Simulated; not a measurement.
Run report: TiAl3, single-point calculation

The run: single-point calculation of TiAl3 (Pmm2, 8 atoms in the cell). Method and program: DFT r2SCAN, scalar-relativistic, plane waves, PAW, no spin polarisation.

The structure derives from a Materials Project entry. It belongs to a series of runs on one base structure; here: the relaxed cell repeated 2 times. Figures and captions count atoms from 1; the log counts them from 0 in places.

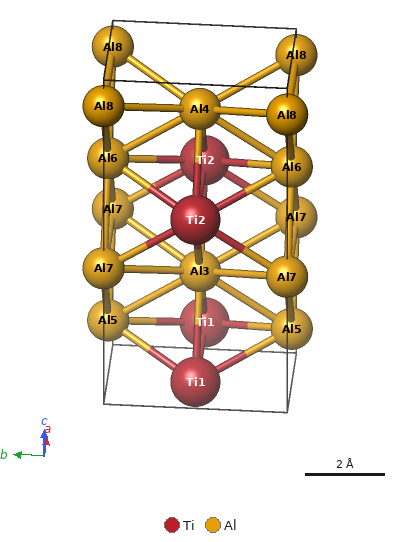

**Figure 1.** The structure as given in the input (ball-and-stick view of the cell of the calculation, seen at an oblique angle; atoms are numbered from 1 in the order of the input). An atom can appear more than once, as a periodic image. Near neighbours in the periodic cell (some may lie outside the picture): Ti has 10 Al at 2.82 to 2.85 Å and 2 Ti at 2.78 Å; Al has 8 Al at 2.78 to 2.85 Å and 4 Ti at 2.82 to 2.85 Å; Al has 10 Al at 2.78 to 2.85 Å and 2 Ti at 2.83 Å.

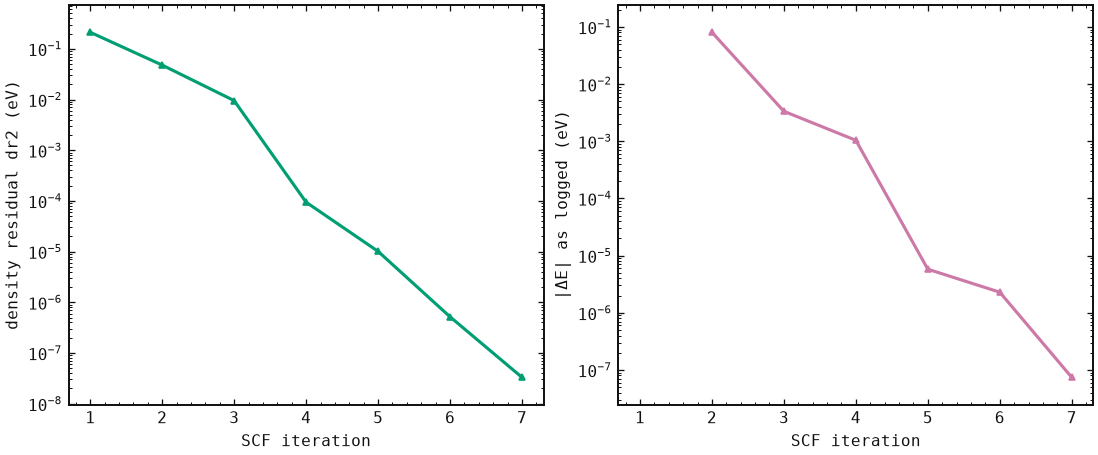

**Figure 2.** Convergence of the self-consistent field: density residual dr2 and size of the energy change against the SCF iteration. The residual falls at every step.

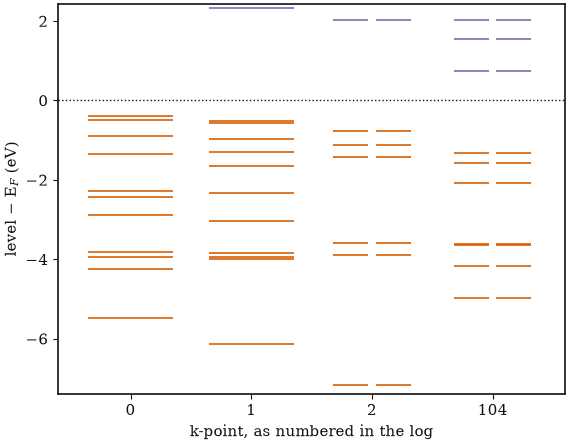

**Figure 3.** Kohn–Sham levels near the Fermi level (dotted) at the few k-points that the log prints; levels within 0.02 eV of each other stand side by side. The system is metallic on the full mesh.

The input that produced these results follows, with the program's output.

Input file
```yaml
crystal:
  lattice:
    - [2.7847609986, 0.0, 0.0]
    - [0.0, 4.6745084989, 0.0]
    - [0.0, 0.0, 9.8045281466]
  atoms:
    - { symbol: Ti, position: [0.0, 0.5, 0.0818820255] }
    - { symbol: Ti, position: [0.0, 0.5, 0.5818820255] }
    - { symbol: Al, position: [0.5, 0.5, 0.3319507096] }
    - { symbol: Al, position: [0.5, 0.5, 0.8319507096] }
    - { symbol: Al, position: [0.5, 0.0, 0.1668326774] }
    - { symbol: Al, position: [0.5, 0.0, 0.6668326774] }
    - { symbol: Al, position: [0.0, 0.0, 0.4193340875] }
    - { symbol: Al, position: [0.0, 0.0, 0.9193340875] }
basis:
  ecutwfc: 500
kpoints:
  mp_grid: { grid: [12, 8, 4] }
hamiltonian:
  xc: r2scan
scf:
  occupations: { method: gaussian, width: 0.15 }
output:
  forces: true
  stress: true
  eigenvalues: true
```

Launched with:
```bash
dft run input.yaml --threads 2 --pin off --max-ram 5120MiB --backend cpu --events-out ev --progress --plain --runs-dir out
```

Log
```
Engine: dft, aarch64-unknown-linux-gnu
Pseudopotentials: kind: paw
Pseudopotential: Ti, paw, valence charge 12, recommended cutoff 500 eV (meta_gga), Ti.paw
Pseudopotential: Al, paw, valence charge 3, recommended cutoff 500 eV (meta_gga), Al.paw
Functional definition: r2SCAN
  parameter k0 = 0.174
  parameter k1 = 0.065
  parameter a1 = 4.9479
  exchange = r2scan_x(k0 = k0, k1 = k1, a1 = a1)
  correlation = r2scan_c
Crystal: 8 atoms, lattice volume = 127.629 Å³
Basis set: ecut = 500 eV, 3249 PW (Γ), exchange–correlation on 96×144×288 points (64 copies of the dense FFT grid, shifted against one another)
Bands: 29, of which v1, the nominal top of the filled ones, is band 21 counted from 1 (20 counted from 0)
Symmetry: 8 space group operations
Space group: Pmm2 (ITA 25), of the structure as read, at distance tolerance 5.0e-5 Å
k-points: 105 of 384 (time reversal used)
Non-local potential: Ti, projectors of the file, l = 0: 3, l = 1: 2, l = 2: 3, l = 3: 1
Non-local potential: Al, projectors of the file, l = 0: 2, l = 1: 2, l = 2: 1
PAW form: soft (Blöchl's): semilocal exchange-correlation on the pseudo side does not see the compensation charge
PAW frozen core: Ti, regenerated for the run's functional (the file was generated under x = pbe(κ = 0.804, μ = 0.2195149727645171), c = pbe(β = 0.06672455060314922))
PAW frozen core: Al, regenerated for the run's functional (the file was generated under x = pbe(κ = 0.804, μ = 0.2195149727645171), c = pbe(β = 0.06672455060314922))
PAW one-centre angular grid: Ti, 590 points (default); XC on 160 Gauss nodes
PAW one-centre angular grid: Al, 302 points (default); XC on 160 Gauss nodes
Initial density: superposition of atomic densities (neutral atoms: chi_scale 0, normalization atom), corrected by the library's trained network
Initial wavefunctions: pseudopotential atomic-orbital guess
Functional: x = r2scan, c = r2scan; τ floored in thin density (d = 2e-4 eV/Å³)
SCF iter   1: F=—  HF=-8253.246409 eV  |F-HF|=—  |Δ(HF+E_count)|=         —  Δρ=1.07e-2  dr2=2.12e-1  dr2_τ=5.14e-2  ethr=1.77e-3  ⟨swp⟩=6.3  Hψ=14880  notcnv=0
preconditioner: auto → Kerker (q_TF=auto, 2.267 Å⁻¹)  [metal: Δε(μ)=0.013 eV  Ē_g=5.629 eV  σ=0.150 eV  W_gap=0.05  n_scr=18 (ndim 8)  ℏωp=16.8 eV  f_vac=0.000  D(μ)=5.09/eV (n_scr^D=36)]
SCF iter   2: F=—  HF=-8253.326989 eV  |F-HF|=—  |Δ(HF+E_count)|=   8.06e-2  Δρ=4.82e-3  dr2=4.77e-2  dr2_τ=5.20e-3  ethr=5.06e-4  ⟨swp⟩=2.1  Hψ=6339  notcnv=0  defer=172
SCF iter   3: F=—  HF=-8253.323647 eV  |F-HF|=—  |Δ(HF+E_count)|=   3.34e-3  Δρ=2.46e-3  dr2=9.50e-3  dr2_τ=1.68e-4  ethr=1.14e-4  ⟨swp⟩=2.0  Hψ=3969  notcnv=0  defer=172
SCF iter   4: F=—  HF=-8253.322603 eV  |F-HF|=—  |Δ(HF+E_count)|=   1.04e-3  Δρ=2.67e-4  dr2=9.42e-5  dr2_τ=9.25e-6  ethr=2.26e-5  ⟨swp⟩=2.3  Hψ=4229  notcnv=0  defer=172
SCF iter   5: F=—  HF=-8253.322597 eV  |F-HF|=—  |Δ(HF+E_count)|=   5.78e-6  Δρ=8.39e-5  dr2=1.01e-5  dr2_τ=5.80e-7  ethr=2.24e-7  ⟨swp⟩=2.5  Hψ=4938  notcnv=0  defer=172
SCF iter   6: F=—  HF=-8253.322595 eV  |F-HF|=—  |Δ(HF+E_count)|=   2.29e-6  Δρ=1.71e-5  dr2=5.17e-7  dr2_τ=2.17e-8  ethr=2.39e-8  ⟨swp⟩=2.3  Hψ=4077  notcnv=0  defer=172
SCF iter   7: F=-8253.322594 eV  HF=-8253.322595 eV  |F-HF|=2.76e-8  |Δ(HF+E_count)|=   7.41e-8  Δρ=4.01e-6  dr2=3.30e-8  dr2_τ=1.16e-9  ethr=2.38e-10  ⟨swp⟩=9.2  Hψ=12817  notcnv=0
SCF 1 converged in 7 iterations: F = -8253.322594 eV  dr2 = 3.30e-8
  greatest PAW one-centre occupation: 1.001 electrons in one spin orbital (limit 2), on the Ti atom at site 1 (counted from 0), in its partial waves of l = 1
SCF converged after 7 iterations
Free energy (F): -8253.322594 eV
Harris-Foulkes:  -8253.322595 eV  (|F-HF|=2.76e-8)
Internal energy: -8253.266120 eV  (E = F + TS)
E sigma→0 (E₀):  -8253.294357 eV
Entropy (-TS):   -0.056475 eV (-7.059 meV/atom)
Fermi energy:    9.605985 eV
--- Per-component energies (eV) ---
  E_band       = -335.941656
  E_kinetic    = 688.617803
  E_local      = -2569.226166  (includes V_loc(G=0)·N_el)
  E_nonlocal   = 74.630363
  E_hartree    = 1141.347840
  E_xc         = -408.405520
  E_vxc        = -455.465182  (∫ρ·V_xc dr)
  E_paw        = -4953.730516  (= ΣΔE_a)
  E_vpaw       = -382.776081  (= ΣTr[D̂ρ^β])
  E_aug_tail   = 0.000182  (compensation charges beyond the density's cutoff)
  E_vtau       = 25.592701  (kinetic-family band-sum trace: ∫τ·v_τ [+ j·A + Jᵃ·Aᵃ] dr)
  E_ewald      = -2225.632544
  E_core_change = -0.867563  (= ΣΔE_core)
  E_smearing   = -0.056475  (= −TS)
  E_closure    = -0.000000  (closes the sum)
  Σ components = -8253.322594   (vs F -8253.322594, Δ=0.00e0)
--- Forces (eV/Å), atoms counted from 1 ---
  atom   1  Ti     0.00000000     0.00000000    -0.01729808
  atom   2  Ti     0.00000000     0.00000000    -0.01729808
  atom   3  Al     0.00000000     0.00000000     0.01366477
  atom   4  Al     0.00000000     0.00000000     0.01366477
  atom   5  Al     0.00000000     0.00000000    -0.00497635
  atom   6  Al     0.00000000     0.00000000    -0.00497635
  atom   7  Al    -0.00000000     0.00000000     0.00857640
  atom   8  Al    -0.00000000     0.00000000     0.00857640
  max |Σ_I F_I| component: 6.65e-5 eV/Å
--- Stress (GPa, compression-positive) ---
       -0.031617       0.000000       0.000000
        0.000000      -0.126435       0.000000
        0.000000       0.000000       0.231128
  P = ⅓ Tr σ = 0.0244 GPa (0.244 kbar)
--- Band table (eV; the first three rows and the last of 105) ---
  k-point 0: bands = ["-49.2305", "-49.2304", "-24.5124", "-24.5123", "-24.5121", "-24.5094", "-24.0682", "-24.0682", "-1.2932", "-0.1110", "0.9626", "4.1220", "5.3689", "5.6509", "5.7949", "6.7286", "7.1712", "7.3107", "8.2443", "8.7020", "9.1157", "9.2206", "12.0455", "12.2597", "12.3560", "12.3878", "12.4100", "12.4199", "12.4320"]
  k-point 1: bands = ["-49.2305", "-49.2304", "-24.5124", "-24.5123", "-24.5117", "-24.5098", "-24.0682", "-24.0682", "-1.1929", "-0.4513", "1.4765", "3.4766", "5.6159", "5.6700", "5.7715", "6.5561", "7.2835", "7.9612", "8.3110", "8.6342", "9.0452", "9.0827", "11.9206", "12.0813", "12.2278", "12.2732", "12.3176", "12.3413", "12.4216"]
  k-point 2: bands = ["-49.2305", "-49.2305", "-24.5124", "-24.5124", "-24.5107", "-24.5107", "-24.0682", "-24.0682", "-0.8993", "-0.8993", "2.4293", "2.4293", "5.7186", "5.7186", "6.0133", "6.0133", "8.1846", "8.1846", "8.4720", "8.4720", "8.8381", "8.8381", "11.6345", "11.6345", "12.1833", "12.1833", "12.3067", "12.3067", "12.4259"]
  k-point 104: bands = ["-49.1599", "-49.1599", "-24.6198", "-24.6198", "-24.4483", "-24.4483", "-24.4419", "-24.4419", "4.6169", "4.6169", "5.4230", "5.4230", "5.9716", "5.9716", "5.9999", "5.9999", "7.5299", "7.5299", "8.0254", "8.0254", "8.2769", "8.2769", "10.3373", "10.3373", "11.1451", "11.1451", "11.6409", "11.6409", "12.0833"]
```

Summary

```tsv
quantity	value
outcome	converged
space group (tolerance 0.01 Å)	Pmm2 (25)
electrons treated	42
free energy	−8253.3226 eV
Fermi energy	9.606 eV
gap on the k-point mesh	none (metallic)
pressure	0.02 GPa
largest force (length of the vector)	0.017 eV/Å
hardware	2 threads of Arm Neoverse V2, 24 GiB of memory available, shared host
wall time	35 s (CPU time 70 s)
peak memory	0.8 GiB
```
